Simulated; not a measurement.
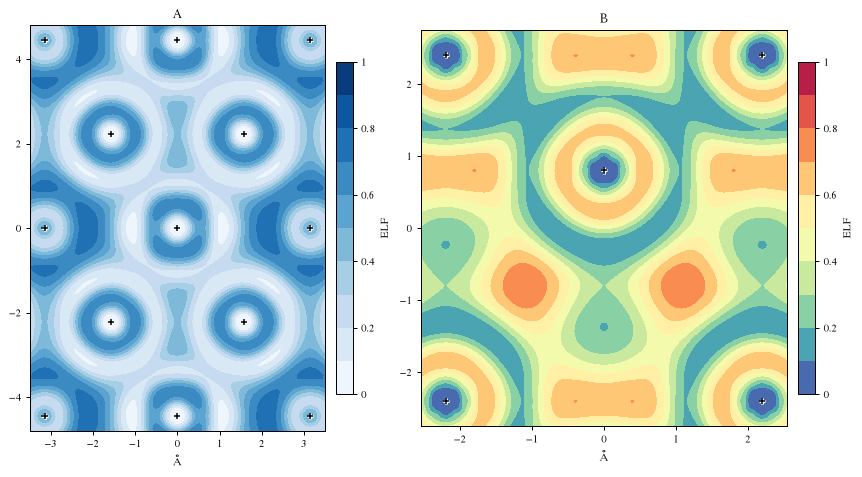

The electron localisation function of 2 systems, each on a plane through atoms (crosses mark nuclei in the plane).

Level of theory: Kohn-Sham DFT of a periodic cell, PBEsol, built-in PAW.

System 1: Ti3Si, the (101) plane of the conventional cell. Space group Fm-3m; a cell that goes back to a database of computed crystals (as listed there, or changed since), not necessarily the ambient phase; computed pressure about −5 GPa in this cell.

```cif
data_structure
_symmetry_space_group_name_H-M 'P 1'
_symmetry_Int_Tables_number 1
_cell_length_a 6.2887
_cell_length_b 6.2887
_cell_length_c 6.2887
_cell_angle_alpha 90.000
_cell_angle_beta 90.000
_cell_angle_gamma 90.000
_cell_volume 248.71
loop_
_atom_site_label
_atom_site_type_symbol
_atom_site_fract_x
_atom_site_fract_y
_atom_site_fract_z
_atom_site_occupancy
Ti1 Ti 0.00000 0.00000 0.00000 1
Ti2 Ti 0.50000 0.50000 0.00000 1
Ti3 Ti 0.50000 0.00000 0.50000 1
Ti4 Ti 0.00000 0.50000 0.50000 1
Ti5 Ti 0.25000 0.25000 0.25000 1
Ti6 Ti 0.75000 0.75000 0.25000 1
Ti7 Ti 0.75000 0.25000 0.75000 1
Ti8 Ti 0.25000 0.75000 0.75000 1
Ti9 Ti 0.75000 0.25000 0.25000 1
Ti10 Ti 0.25000 0.75000 0.25000 1
Ti11 Ti 0.25000 0.25000 0.75000 1
Ti12 Ti 0.75000 0.75000 0.75000 1
Si1 Si 0.50000 0.00000 0.00000 1
Si2 Si 0.00000 0.50000 0.00000 1
Si3 Si 0.00000 0.00000 0.50000 1
Si4 Si 0.50000 0.50000 0.50000 1
```

System 2: Ti, the (110) plane of the conventional cell. Space group P6₃/mmc; computed pressure about 20 GPa in this cell.

Q: Match each panel to its system.

A: Panel A is system 1, Ti3Si: the plane holds Ti and Si. Ti–Ti (2.72 Å): the ELF is about 0.20 at the midpoint: no shared electron pair shows on this line. Panel B is system 2, Ti: the plane holds Ti. Ti–Ti (2.72 Å): the ELF is about 0.20 at the midpoint; no localised pair shows between them.

Wall times: PBEsol cell relaxation (2 atoms), 5 s on 2 threads of Arm Neoverse V2; PBEsol band structure (4 atoms), 5.4 s on 2 threads of Arm Neoverse V1. Launch command: `dft run input.yaml --threads 2 --pin off --max-ram 5632MiB --backend cpu --events-out ev --progress --plain --runs-dir out`. This isn't a like-for-like benchmark. The hosts were shared, and the program was a development build.
